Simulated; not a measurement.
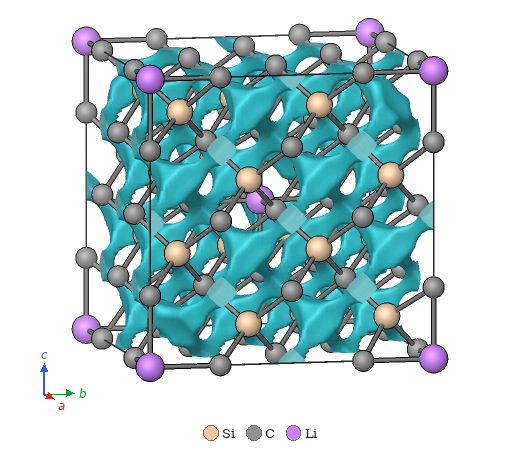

The teal surface encloses the points that the centre of a probe sphere of radius 0.50 Å can occupy in LiSi16C16 (I-43m), computed on a grid of about 0.15 Å (1×1×1 cells shown, view slightly off an axis; pale faces close the region where the box cuts it).

The atoms' radii are covalent radii (Cordero): Si 1.11 Å, C 0.76 Å, Li 1.28 Å.

Source of the atomic positions: the geometry relaxed in a fixed cell with the program, DFT PBE, scalar-relativistic, plane waves, PAW.

```
Si C Li
1.0
     8.75945    0.00000    0.00000
     0.00000    8.75945    0.00000
     0.00000    0.00000    8.75945
Si C Li
32 32 2
Direct
  0.12345 0.62500 0.12345
  0.86519 0.86519 0.13481
  0.12500 0.37655 0.37655
  0.87500 0.62345 0.37655
  0.62345 0.87500 0.37655
  0.12500 0.62345 0.62345
  0.37655 0.37655 0.12500
  0.63481 0.36519 0.36519
  0.12345 0.12345 0.62500
  0.87500 0.37655 0.62345
  0.63481 0.63481 0.63481
  0.37655 0.87500 0.62345
  0.37655 0.12500 0.37655
  0.86519 0.13481 0.86519
  0.62345 0.37655 0.87500
  0.37655 0.62345 0.87500
  0.62345 0.12500 0.62345
  0.36519 0.36519 0.63481
  0.62500 0.87655 0.87655
  0.37500 0.12345 0.87655
  0.12345 0.37500 0.87655
  0.62500 0.12345 0.12345
  0.87655 0.87655 0.62500
  0.13481 0.86519 0.86519
  0.62345 0.62345 0.12500
  0.37500 0.87655 0.12345
  0.13481 0.13481 0.13481
  0.87655 0.37500 0.12345
  0.87655 0.62500 0.87655
  0.36519 0.63481 0.36519
  0.12345 0.87655 0.37500
  0.87655 0.12345 0.37500
  0.00000 0.50000 0.25000
  0.74540 0.74540 0.25460
  0.00000 0.25000 0.50000
  0.74776 0.50000 0.50000
  0.50000 0.74776 0.50000
  0.00000 0.50000 0.75000
  0.25460 0.25460 0.25460
  0.00000 0.75224 0.00000
  0.00000 0.00000 0.75224
  0.74540 0.25460 0.74540
  0.50000 0.50000 0.74776
  0.25460 0.74540 0.74540
  0.25000 0.00000 0.50000
  0.25224 0.50000 0.50000
  0.00000 0.75000 0.50000
  0.25000 0.50000 0.00000
  0.50000 0.00000 0.75000
  0.24540 0.24540 0.75460
  0.50000 0.75000 0.00000
  0.24776 0.00000 0.00000
  0.00000 0.24776 0.00000
  0.50000 0.00000 0.25000
  0.75460 0.75460 0.75460
  0.50000 0.25224 0.50000
  0.50000 0.50000 0.25224
  0.24540 0.75460 0.24540
  0.00000 0.00000 0.24776
  0.75460 0.24540 0.24540
  0.75000 0.50000 0.00000
  0.75224 0.00000 0.00000
  0.50000 0.25000 0.00000
  0.75000 0.00000 0.50000
  0.50000 0.50000 0.50000
  0.00000 0.00000 0.00000
```

**Is the space open to the probe made of pockets or channels?**

Where they connect, they form a three-dimensional network.

**What share of the cell can the probe's centre reach?**

About 11 % of the volume (73 Å³ of 672.1 Å³).

**Give the largest included and the largest free sphere.**

The largest sphere that fits anywhere has a diameter of 2.08 Å; the largest that can travel through the crystal, about 1.3 Å.

**How does the connectivity change as the probe shrinks?**

Below a radius of about 0.66 Å the space forms a three-dimensional network. These are grid estimates, good to about 0.05 Å.

Timing: the PBE relaxation behind this (33 atoms in its input) needed 8.1 s on 4 threads of AMD EPYC 9R45 (Zen 5), with a peak memory of 1 GiB. The command was `dft run input.yaml --threads 4 --pin off --max-ram 8192MiB --backend cpu --events-out ev --progress --plain --runs-dir out`. The host was shared with other jobs. The program was a development build.
